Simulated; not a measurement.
# Run report: C, single-point calculation

System: C (slab, 6 atoms in the cell).
Method: DFT HSE06, scalar-relativistic, plane waves, PAW, no spin polarisation (unnamed code).

The structure derives from an entry of the Crystallography Open Database. Figures and captions count atoms from 1; the log counts them from 0 in places.

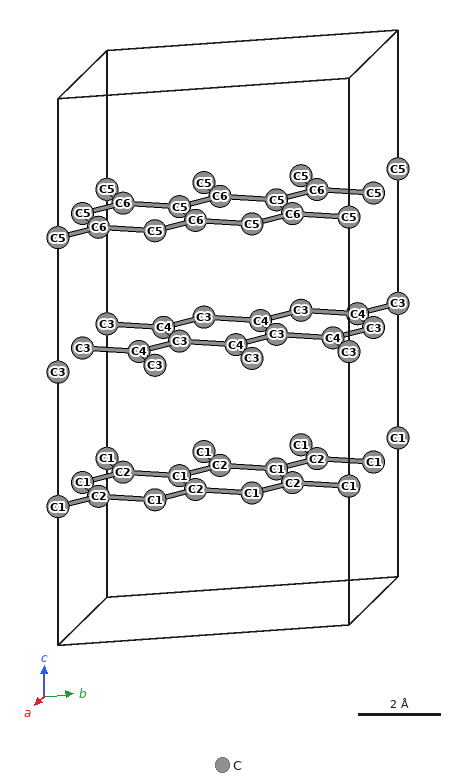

The input geometry (ball-and-stick view of the 2 × 3 repeat of the cell, with the vacuum cut short, seen slightly off an axis; atoms are numbered from 1 in the order of the input). Near neighbours in the crystal (not all of them lie inside the picture): C has 3 C at 1.42 Å.

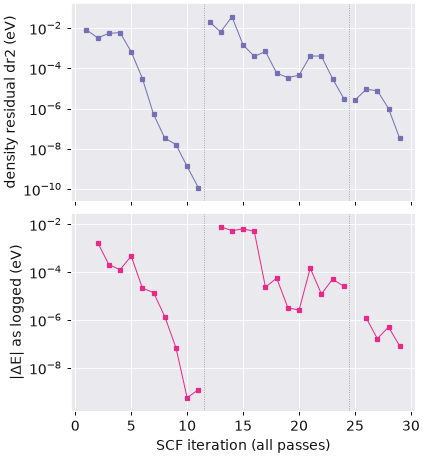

Convergence of the self-consistent field: density residual dr2 and size of the energy change against the SCF iteration. The run starts with a semilocal functional; after that each stretch between dotted lines is one SCF of the hybrid functional between two exact rebuilds of the exchange operator by the outer loop. Early passes are stopped at a loose threshold. The passes take 11, 13 and 5 iterations.

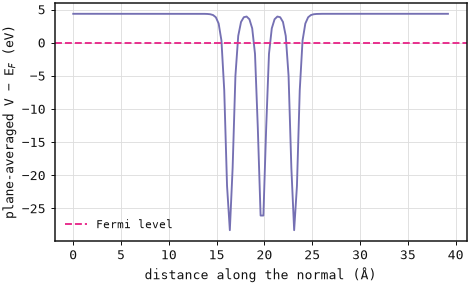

Plane average of the electrostatic potential energy of an electron across the cell, from the Fermi level. The vacuum level lies 4.36 eV above the Fermi level.

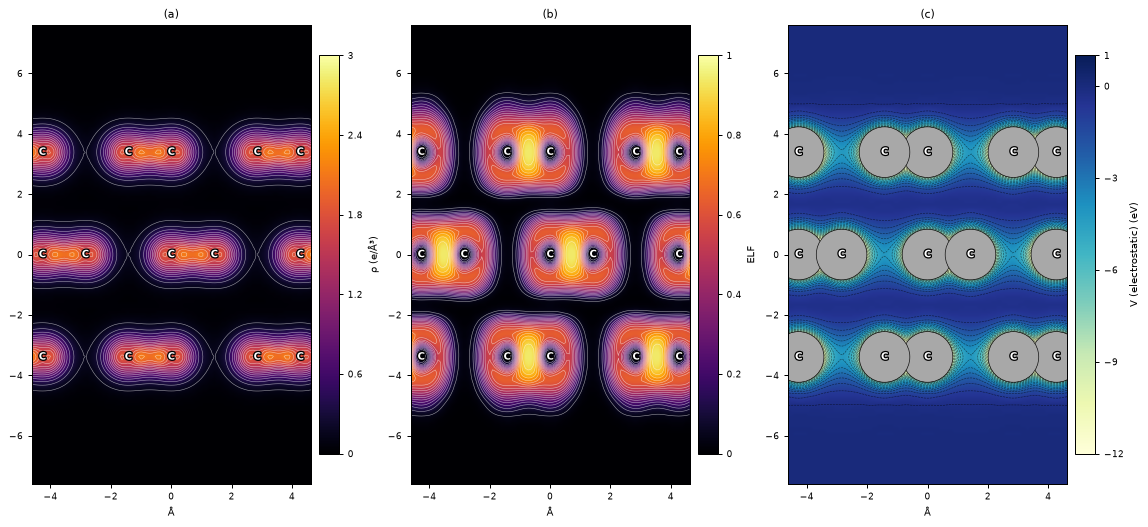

(a) valence charge density (pseudo); (b) electron localisation function; (c) electrostatic potential (local pseudopotential plus Hartree) felt by an electron on the (110) plane of the calculation cell, a cut from vacuum to vacuum. Grey discs, where drawn, cover atomic cores. The plane passes through C nuclei. The density dies away to nearly zero in the vacuum. The plotted fields are those of the smooth pseudo-waves, so they aren't physical inside the PAW spheres.

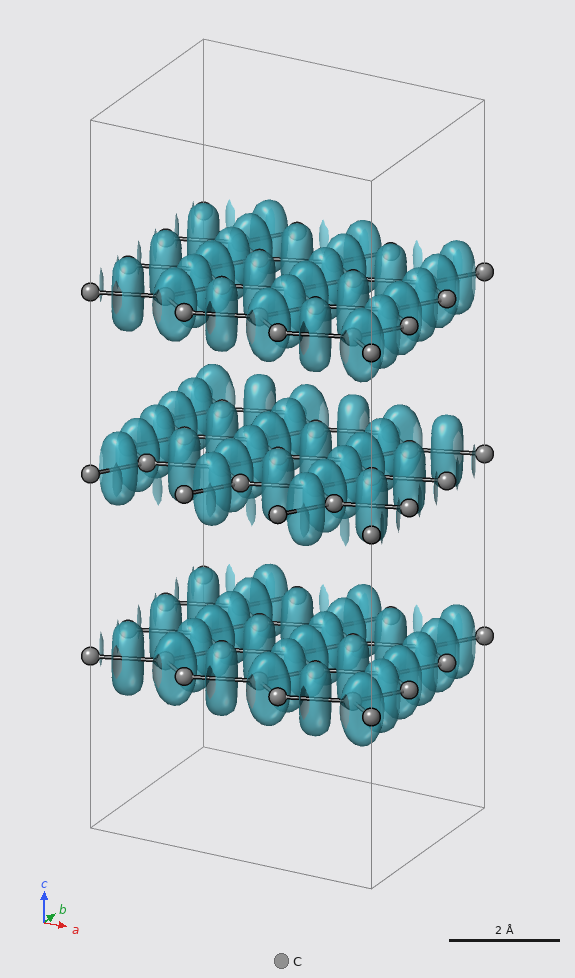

Isosurface of the ELF at 0.8 (cyan), seen slightly off an axis. Core shells and regions of very low density are left out. Sticks mark near contacts. The ELF exceeds this value in nine regions between bonded C–C atoms (shared pairs), counted in one cell of 6 atoms. Counts are for one cell; the picture repeats the cell along the surface. 

These pictures come from the run below.

## The input
```yaml
crystal:
  lattice:
    - [2.465165647, 0.0, 0.0]
    - [-1.2325828235, 2.1348960749, 0.0]
    - [0.0, 0.0, 39.4810792268]
  atoms:
    - { symbol: C, position: [0.0, 0.0, 0.4141009925] }
    - { symbol: C, position: [0.6666666667, 0.3333333333, 0.4140901827] }
    - { symbol: C, position: [0.0, 0.0, 0.5] }
    - { symbol: C, position: [0.3333333333, 0.6666666667, 0.5] }
    - { symbol: C, position: [0.0, 0.0, 0.5858990075] }
    - { symbol: C, position: [0.6666666667, 0.3333333333, 0.5859098173] }
  periodic: [true, true, false]
basis:
  ecutwfc: 420
kpoints:
  mp_grid: { grid: [9, 9, 1] }
  band_path:
    path: [[0.0, 0.0, 0.0], [0.5, 0.0, 0.0], [0.3333333333, 0.3333333333, 0.0]]
    npoints: 1
hamiltonian:
  xc: hse06
scf:
  occupations: { method: gaussian, width: 0.1 }
  n_extra_bands: 6
output:
  eigenvalues: true
  write_density: true
  write_potential: true
  elf: true
  volumetric_format: npy
```

Run as:
```bash
dft run input.yaml --threads 2 --pin off --max-ram 5120MiB --backend cpu --events-out ev --progress --plain --runs-dir out
```

## Log
```
scf.n_extra_bands = 6 over 12 filled bands (N_el = 24.0): the run solves 18 bands
Engine: dft, x86_64-unknown-linux-gnu
Pseudopotentials: kind: paw
Pseudopotential: C, paw, valence charge 4, recommended cutoff 420 eV (normal), C.paw
Functional definition: HSE06
  parameter a = 0.25
  parameter omega = 0.11/bohr
  exchange = pbe_x - a*pbe_x_sr(omega) + a*exact_x_sr(omega)
  correlation = pbe_c
Crystal: 6 atoms, lattice volume = 207.784 Å³
Basis set: ecut = 420 eV, 3917 PW (Γ)
Bands: 18, of which v1, the nominal top of the filled ones, is band 12 counted from 1 (11 counted from 0)
Symmetry: 12 space group operations
Space group: P-6m2 (ITA 187), of the structure as read, at distance tolerance 5.9e-5 Å
k-points: 12 of 81 (time reversal used)
Non-local potential: C, projectors of the file, l = 0: 2, l = 1: 2, l = 2: 1
PAW form: soft (Blöchl's): semilocal exchange-correlation on the pseudo side does not see the compensation charge
PAW frozen core: C, regenerated for the run's functional, and the local potential with it (the file was generated under x = pbe(κ = 0.804, μ = 0.2195149727645171), c = pbe(β = 0.06672455060314922))
PAW one-centre angular grid: C, 110 points (default); XC on 64 Gauss nodes
Initial density: superposition of atomic densities (neutral atoms: chi_scale 0, normalization atom), corrected by the library's trained network
Initial wavefunctions: pseudopotential atomic-orbital guess
Functional: x = pbe(κ = 0.804, μ = 0.2195149727645171), c = pbe(β = 0.06672455060314922), warm-up for x = pbe(κ = 0.804, μ = 0.2195149727645171) + 0.25 (exact − pbe) at short range (hse, ω = 0.20786987370883472 Å⁻¹), c = pbe(β = 0.06672455060314922); HSE06 as pw.x's `hse` composes it (authors' and Libxc's form: `xc: wpbeh`)
SCF iter   1: F=—  HF=-1505.573437 eV  |F-HF|=—  |Δ(HF+E_count)|=         —  Δρ=1.68e-3  dr2=8.21e-3  ethr=1.77e-3  ⟨swp⟩=16.1  Hψ=1433  notcnv=2
preconditioner: auto → none  [metal: Δε(μ)=0.031 eV  Ē_g=15.033 eV  σ=0.100 eV  W_gap=0.17  n_scr=22 (ndim 8)  ℏωp=12.6 eV  f_vac=0.728  D(μ)=1.08/eV (n_scr^D=12)  sad-step TF]
SCF iter   2: F=—  HF=-1505.575162 eV  |F-HF|=—  |Δ(HF+E_count)|=   1.72e-3  Δρ=9.59e-4  dr2=3.31e-3  ethr=3.42e-5  ⟨swp⟩=3.8  Hψ=549  notcnv=0  defer=6
SCF iter   3: F=—  HF=-1505.575369 eV  |F-HF|=—  |Δ(HF+E_count)|=   2.07e-4  Δρ=9.45e-4  dr2=5.46e-3  ethr=1.38e-5  ⟨swp⟩=4.2  Hψ=583  notcnv=0  defer=9
SCF iter   4: F=—  HF=-1505.575242 eV  |F-HF|=—  |Δ(HF+E_count)|=   1.26e-4  Δρ=7.27e-4  dr2=6.02e-3  ethr=1.38e-5  ⟨swp⟩=3.3  Hψ=414  notcnv=0  defer=9
SCF iter   5: F=—  HF=-1505.574774 eV  |F-HF|=—  |Δ(HF+E_count)|=   4.69e-4  Δρ=2.95e-4  dr2=6.69e-4  ethr=1.38e-5  ⟨swp⟩=2.2  Hψ=377  notcnv=0  defer=1
iter 6 solved again at ethr=1.48e-7 eV; its pass at ethr=2.79e-6 eV (dr2=3.54e-5 eV) is discarded
SCF iter   6: F=—  HF=-1505.574752 eV  |F-HF|=—  |Δ(HF+E_count)|=   2.15e-5  Δρ=6.39e-5  dr2=3.15e-5  ethr=1.48e-7  ⟨swp⟩=3.0  Hψ=775  notcnv=0
eigensolver tolerance schedule: the retry pair's looser diagonalisation over-reported the residual by 0.13 of it (diagonalisation noise at 0.13 of the residual, at the tolerance the schedule requests for it); recorded, not acted on — ethr = c·dr2/N_el stays at c = 1.0e-1
SCF iter   7: F=—  HF=-1505.574766 eV  |F-HF|=—  |Δ(HF+E_count)|=   1.39e-5  Δρ=1.17e-5  dr2=5.21e-7  ethr=1.31e-7  ⟨swp⟩=2.9  Hψ=412  notcnv=0  defer=5
SCF iter   8: F=—  HF=-1505.574767 eV  |F-HF|=—  |Δ(HF+E_count)|=   1.39e-6  Δρ=4.12e-6  dr2=3.45e-8  ethr=2.17e-9  ⟨swp⟩=4.1  Hψ=493  notcnv=0  defer=2
SCF iter   9: F=—  HF=-1505.574767 eV  |F-HF|=—  |Δ(HF+E_count)|=   6.96e-8  Δρ=2.58e-6  dr2=1.65e-8  ethr=1.44e-10  ⟨swp⟩=3.4  Hψ=479  notcnv=0  defer=2
SCF iter  10: F=—  HF=-1505.574767 eV  |F-HF|=—  |Δ(HF+E_count)|=  5.63e-10  Δρ=6.78e-7  dr2=1.35e-9  ethr=6.87e-11  ⟨swp⟩=2.2  Hψ=367  notcnv=0
SCF iter  11: F=-1505.574767 eV  HF=-1505.574767 eV  |F-HF|=1.77e-11  |Δ(HF+E_count)|=   1.22e-9  Δρ=2.76e-7  dr2=1.20e-10  ethr=5.64e-12  ⟨swp⟩=3.8  Hψ=505  notcnv=0
SCF 1 converged in 11 iterations: F = -1505.574767 eV  dr2 = 1.20e-10
  greatest PAW one-centre occupation: 0.673 electrons in one spin orbital (limit 2), on the C atom at site 2 (counted from 0), in its partial waves of l = 0
Initial density: handed on by an earlier stage of this run
Initial wavefunctions: those handed on with the density
Functional: x = pbe(κ = 0.804, μ = 0.2195149727645171) + 0.25 (exact − pbe) at short range (hse, ω = 0.20786987370883472 Å⁻¹), c = pbe(β = 0.06672455060314922); HSE06 as pw.x's `hse` composes it (authors' and Libxc's form: `xc: wpbeh`)
Exchange kernel: α = 0.2500, screened, ω = 0.2079 Å⁻¹, Wigner–Seitz truncation, v(0) = 1046.4825 eV·Å³, q-mesh 9×9×1, nearest image of the exchange supercell L = 22.19 Å, pair-density grid 15×15×192, without the augmentation charges, whose exchange is taken in its separable form by FFT convolution over the k-point mesh (sized by the pseudopotential files, 15×15×270 at the most), smooth part of the exact exchange by density-matrix convolution
Frozen-core exchange: fock
iter 1 solved again at ethr=7.10e-5 eV; its pass at ethr=1.00e-1 eV (dr2=1.71e-2 eV) is discarded
SCF iter   1: F=—  HF=-1505.591381 eV  |F-HF|=—  |Δ(HF+E_count)|=         —  Δρ=4.24e-3  dr2=2.03e-2  ethr=7.10e-5  ⟨swp⟩=8.8  Hψ=1239  notcnv=0
preconditioner: auto → none  [metal: Δε(μ)=0.015 eV  Ē_g=16.833 eV  σ=0.100 eV  W_gap=0.08  n_scr=22 (ndim 8)  ℏωp=12.6 eV  f_vac=0.731  D(μ)=1.10/eV (n_scr^D=12)]
SCF iter   2: F=—  HF=-1505.583592 eV  |F-HF|=—  |Δ(HF+E_count)|=   7.79e-3  Δρ=1.70e-3  dr2=6.49e-3  ethr=7.10e-5  ⟨swp⟩=3.0  Hψ=391  notcnv=0
SCF iter   3: F=—  HF=-1505.589007 eV  |F-HF|=—  |Δ(HF+E_count)|=   5.42e-3  Δρ=1.62e-3  dr2=3.68e-2  ethr=1.94e-5  ⟨swp⟩=3.8  Hψ=509  notcnv=0  defer=1  recentre
SCF iter   4: F=—  HF=-1505.582566 eV  |F-HF|=—  |Δ(HF+E_count)|=   6.44e-3  Δρ=4.72e-4  dr2=1.48e-3  ethr=1.94e-5  ⟨swp⟩=3.5  Hψ=428  notcnv=0  defer=2
SCF iter   5: F=—  HF=-1505.587624 eV  |F-HF|=—  |Δ(HF+E_count)|=   5.06e-3  Δρ=4.05e-4  dr2=3.94e-4  ethr=4.97e-6  ⟨swp⟩=3.8  Hψ=562  notcnv=0
SCF iter   6: F=—  HF=-1505.587600 eV  |F-HF|=—  |Δ(HF+E_count)|=   2.35e-5  Δρ=2.46e-4  dr2=6.91e-4  ethr=1.62e-6  ⟨swp⟩=2.6  Hψ=380  notcnv=0  defer=2
SCF iter   7: F=—  HF=-1505.587544 eV  |F-HF|=—  |Δ(HF+E_count)|=   5.64e-5  Δρ=9.23e-5  dr2=5.84e-5  ethr=1.62e-6  ⟨swp⟩=2.0  Hψ=364  notcnv=0
SCF iter   8: F=—  HF=-1505.587541 eV  |F-HF|=—  |Δ(HF+E_count)|=   3.31e-6  Δρ=5.74e-5  dr2=3.49e-5  ethr=2.21e-7  ⟨swp⟩=2.2  Hψ=398  notcnv=0
SCF iter   9: F=—  HF=-1505.587538 eV  |F-HF|=—  |Δ(HF+E_count)|=   2.56e-6  Δρ=1.87e-5  dr2=4.56e-5  ethr=1.24e-7  ⟨swp⟩=2.8  Hψ=391  notcnv=0  defer=1
SCF iter  10: F=—  HF=-1505.587685 eV  |F-HF|=—  |Δ(HF+E_count)|=   1.47e-4  Δρ=2.15e-4  dr2=4.13e-4  ethr=9.10e-9  ⟨swp⟩=5.1  Hψ=750  notcnv=0  defer=10
SCF iter  11: F=—  HF=-1505.587672 eV  |F-HF|=—  |Δ(HF+E_count)|=   1.22e-5  Δρ=2.37e-4  dr2=4.07e-4  ethr=9.10e-9  ⟨swp⟩=3.8  Hψ=554  notcnv=0  defer=8
SCF iter  12: F=—  HF=-1505.587622 eV  |F-HF|=—  |Δ(HF+E_count)|=   5.09e-5  Δρ=5.07e-5  dr2=3.07e-5  ethr=9.10e-9  ⟨swp⟩=4.3  Hψ=618  notcnv=0  defer=1
SCF iter  13: F=-1505.587647 eV  HF=-1505.587647 eV  |F-HF|=5.28e-8  |Δ(HF+E_count)|=   2.56e-5  Δρ=7.03e-6  dr2=3.19e-6  ethr=9.10e-9  ⟨swp⟩=3.6  Hψ=520  notcnv=0  defer=1
SCF 2 stopped early in 13 iterations: F = -1505.587647 eV  dr2 = 3.19e-6
  greatest PAW one-centre occupation: 0.676 electrons in one spin orbital (limit 2), on the C atom at site 2 (counted from 0), in its partial waves of l = 0
hybrid outer 1: dexx = +5.891e-3 eV, tail = 3.24e-5 eV
Exchange kernel: α = 0.2500, screened, ω = 0.2079 Å⁻¹, Wigner–Seitz truncation, v(0) = 1046.4825 eV·Å³, q-mesh 9×9×1, nearest image of the exchange supercell L = 22.19 Å, pair-density grid 15×15×192, without the augmentation charges, whose exchange is taken in its separable form by FFT convolution over the k-point mesh (sized by the pseudopotential files, 15×15×270 at the most), smooth part of the exact exchange by density-matrix convolution
Frozen-core exchange: fock
SCF iter   1: F=—  HF=-1505.587817 eV  |F-HF|=—  |Δ(HF+E_count)|=         —  Δρ=3.53e-5  dr2=2.66e-6  ethr=6.75e-7  ⟨swp⟩=6.2  Hψ=569  notcnv=0
preconditioner: auto → none  [metal: Δε(μ)=0.013 eV  Ē_g=16.905 eV  σ=0.100 eV  W_gap=0.07  n_scr=22 (ndim 8)  ℏωp=12.6 eV  f_vac=0.731  D(μ)=1.11/eV (n_scr^D=12)]
SCF iter   2: F=—  HF=-1505.587818 eV  |F-HF|=—  |Δ(HF+E_count)|=   1.23e-6  Δρ=2.48e-5  dr2=9.08e-6  ethr=9.02e-9  ⟨swp⟩=3.2  Hψ=482  notcnv=0
SCF iter   3: F=—  HF=-1505.587818 eV  |F-HF|=—  |Δ(HF+E_count)|=   1.67e-7  Δρ=2.87e-5  dr2=7.88e-6  ethr=9.02e-9  ⟨swp⟩=3.1  Hψ=400  notcnv=0
SCF iter   4: F=—  HF=-1505.587818 eV  |F-HF|=—  |Δ(HF+E_count)|=   5.06e-7  Δρ=1.03e-5  dr2=1.02e-6  ethr=9.02e-9  ⟨swp⟩=2.1  Hψ=364  notcnv=0  defer=1
iter 5 solved again at ethr=1.31e-10 eV; its pass at ethr=3.98e-9 eV (dr2=3.15e-8 eV) is discarded
SCF iter   5: F=-1505.587818 eV  HF=-1505.587818 eV  |F-HF|=2.57e-8  |Δ(HF+E_count)|=   8.24e-8  Δρ=3.52e-6  dr2=3.33e-8  ethr=1.31e-10  ⟨swp⟩=4.6  Hψ=928  notcnv=0  defer=12
SCF 3 converged in 5 iterations: F = -1505.587818 eV  dr2 = 3.33e-8
hybrid outer 2: dexx = +1.251e-6 eV, tail = 8.14e-8 eV, Δε = 5.85e-3 eV (about 3.15e-4 eV left of the loop's levels)
NSCF: frozen V_eff on 3 k-points
WARN: The output density's exchange-correlation potential varies sharply where the density is thin. Do not read a vacuum level from v_tot or v_xc, or from such a field of the output density. On a cell that repeats whose density bears no net charge and no dipole along the vacuum's axis use v_es (v_loc + v_h of the components); under efield.dipole_correction with no amplitude use v_es + v_field, which holds any external_charges[].barrier, or the levels of the report's work_function block, which leave it out; under a non-zero efield.amplitude the vacuum is tilted and has no level; on a cell that repeats and bears such a dipole with no correction it is tilted too, and efield.dipole_correction with no amplitude gives each side of its ramp a level where efield: is served; in a cell that repeats whose density bears a net charge (total_charge, or a fill off its count) it is curved and has none; of a slab under crystal.periodic whose density bears no net charge use v_es, which has a level on each side, short of where the two are joined; of another it falls or rises all the way out and has none; of a slab beside external_charges read slab_vacuum_level instead, which it has where they leave it neutral. The grid or the basis barely resolves most such structure, and the values can differ between equally converged runs; as a rule a tighter scf.convergence.dr2_threshold does not remove it. Where the density itself ripples (under the LDA too) a higher basis.ecutwfc lessens it. The files hold the spikes' plane waves up to the density's cutoff. Files: v_tot_of_output_density and the like, and their columns of v_z.tsv (output.write_potential); v_xc_of_output_density and the like, and their columns of v_comp_z.tsv (output.write_potential_components). Measured: with its Gaussian average of σ = 0.25 Å subtracted twice, the exchange-correlation potential is over 0.1 eV at 856 of the grid points where the equally averaged density (valence and model cores) is under 1e-3 e/Å³, and 1.13 eV at the most among them, at an averaged density of 5.8e-4 e/Å³. The input density's (outcome.potential() and, of a run that writes arrays, v_tot and v_xc) is over 0.1 eV, so measured, at 856 points of its own thin density, 1.13 eV at the most. See output.write_potential in the manual, Limitations
hybrid SCF converged: 2 outer / 18 inner (+11 warm-up), last move |dexx| = 1.25e-6 eV, tail = 8.14e-8 eV
Stability not checked: this state was not tested for a lower state beside it, because the functional holds exact exchange (a hybrid, or Hartree-Fock), whose exchange loop this test does not read (fock_operator; see scf.lower_state_search)
Free energy (F): -1505.587818 eV
Frozen-core exchange: fock
Harris-Foulkes:  -1505.587818 eV  (|F-HF|=2.57e-8)
Internal energy: -1505.582277 eV  (E = F + TS)
E sigma→0 (E₀):  -1505.585047 eV
Entropy (-TS):   -0.005540 eV (-0.923 meV/atom)
Fermi energy:    -4.360287 eV
--- Per-component energies (eV) ---
  E_band       = -358.773861
  E_kinetic    = 543.300772
  E_local      = -66677.025208  (includes V_loc(G=0)·N_el)
  E_nonlocal   = 160.706922
  E_hartree    = 33022.305476
  E_xc         = -232.911859
  E_vxc        = -285.493053  (∫ρ·V_xc dr)
  E_exx        = -53.838401  (= α·E_x^exact, valence–valence)
  E_paw        = -596.535299  (= ΣΔE_a)
  E_vpaw       = -37.178749  (= ΣTr[D̂ρ^β])
  E_aug_tail   = 0.000043  (compensation charges beyond the density's cutoff)
  E_ewald      = 32328.518587
  E_core_change = -0.103309  (= ΣΔE_core)
  E_smearing   = -0.005540  (= −TS)
  E_closure    = 0.000000  (closes the sum)
  Σ components = -1505.587818   (vs F -1505.587818, Δ=4.55e-13)
--- Band table (eV; the first three rows and the last of 12) ---
  k-point 0: bands = ["-26.5073", "-26.4156", "-26.2999", "-13.8974", "-13.2279", "-12.4671", "-8.3719", "-8.3719", "-8.3706", "-8.3706", "-8.3427", "-8.3427", "-0.6187", "-0.4708", "0.3455", "0.4221", "1.1917", "1.6027"]
  k-point 1: bands = ["-26.1878", "-26.0979", "-25.9840", "-13.5001", "-12.8372", "-12.0845", "-9.5845", "-9.5780", "-9.5454", "-8.9866", "-8.9826", "-8.9521", "-0.2213", "-0.0707", "0.7486", "0.8271", "1.5786", "2.0041"]
  k-point 2: bands = ["-25.2351", "-25.1506", "-25.0422", "-12.3795", "-12.3610", "-12.3181", "-12.3146", "-11.6786", "-10.9539", "-10.2390", "-10.2317", "-10.1982", "0.9691", "1.1257", "1.9572", "2.0408", "2.7284", "3.2030"]
  k-point 11: bands = ["-18.9293", "-18.8742", "-18.8716", "-18.8709", "-18.8471", "-18.7959", "-16.4728", "-16.4707", "-16.4475", "-4.8576", "-4.3692", "-4.3663", "-4.3537", "-4.3518", "-3.7974", "6.5293", "6.7353", "7.0004"]
  the weakly bound empty levels are not read free of the cell's end (exact_exchange)
```

## Key numbers

```csv
quantity,value
outcome,converged
electrons treated,24
free energy,−1505.5878 eV
"vacuum level above the Fermi level, top face",4.36 eV
"vacuum level above the Fermi level, bottom face",4.36 eV
Fermi energy,−4.360 eV
gap on the k-point mesh,0.01 eV
gap on the band path,0.01 eV
vacuum level above the Fermi level (upper face),4.36 eV
hardware,"2 threads of Intel Xeon @ 2.50GHz (Skylake/Cascade Lake), 64 GiB of memory available, shared host"
wall time,2.1 min (CPU time 4 min)
peak memory,2.9 GiB
```

## Notes

The program warns: the exchange-correlation potential is rough where the density is thin.
